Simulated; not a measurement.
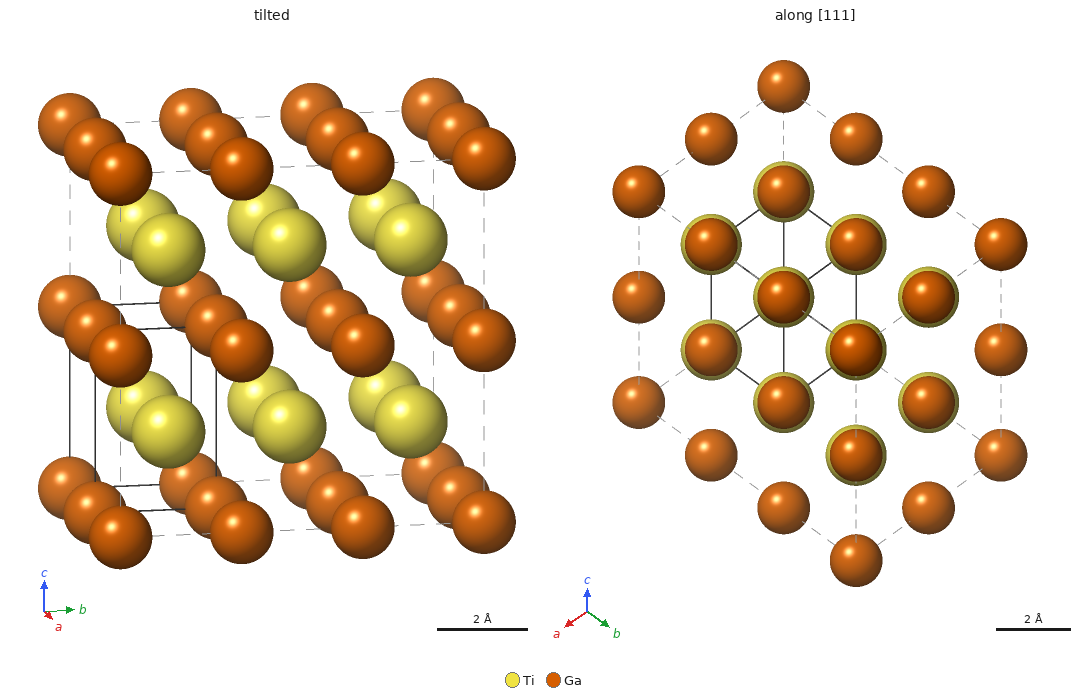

Crystal structure, spheres-only style, seen slightly off an axis and along [111]. Solid lines give the conventional unit cell, repeated here 2×3×2 times. Cell: a = 2.779 Å, b = 2.779 Å, c = 4.167 Å, α = 90.00°, β = 90.00°, γ = 90.00°.

Description:

Chemical formula TiGa. Its lattice is primitive tetragonal, its space group P4/mmm (No. 123). This arrangement goes by the name CuAu (L1₀) type. The cell has 2 atoms, namely 1 Ti, 1 Ga. The coordination shell of Ti holds eight Ga and four Ti in a cuboctahedral arrangement (about 2.9 Å to Ga, 2.8 Å to Ti). Ga sits among eight Ti and four Ga in a cuboctahedral arrangement (about 2.9 Å to Ti, 2.8 Å to Ga).

The model was built from a structure listed in the Materials Project. The cell was then strained or its atoms displaced on purpose. It was the input of a calculation with the program.

The PBE single point behind this (2 atoms in its input) needed 3.1 s of wall time on one thread (processor not recorded). The program was a development build.
